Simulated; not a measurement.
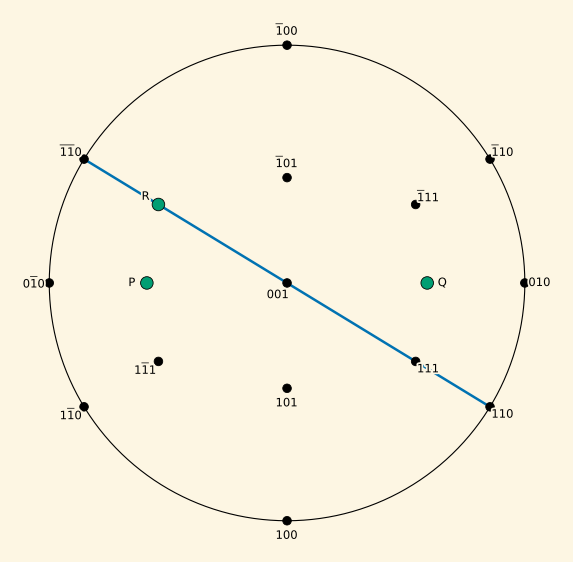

Stereographic projection of plane normals (upper hemisphere) centred on (0 0 1). Crystal: MoPt, coordinates from a relaxation at fixed volume with DFT PBE, scalar-relativistic, plane waves, PAW. Symmetry computed with spglib at a tolerance of 0.002 Å; standard conventional cell.

a = 4.460 Å, b = 2.721 Å, c = 4.916 Å, α = 90.00°, β = 90.00°, γ = 90.00°.

Index the poles marked P, Q, R.

Answer. P is (0 −1 1), 61.0° from the centre; Q is (0 1 1), 61.0° from the centre; R is (−1 −1 1), 64.7° from the centre.

Which zone does the coloured great circle trace?

Answer. The zone [1 −1 0]: its poles satisfy h − k = 0.

What is the angle between the normals of (1 −1 0) and (0 1 1), and what are their d_hkl = 1/|g|?

Answer. 138.3°; d = 2.323 Å and 2.381 Å.

Time and hardware: the PBE fixed-volume relaxation behind this (4 atoms in its input) took 61 s on one thread of Intel Xeon Platinum 8559C (Emerald Rapids). The host was shared, so the time is rough. The program was a development build.
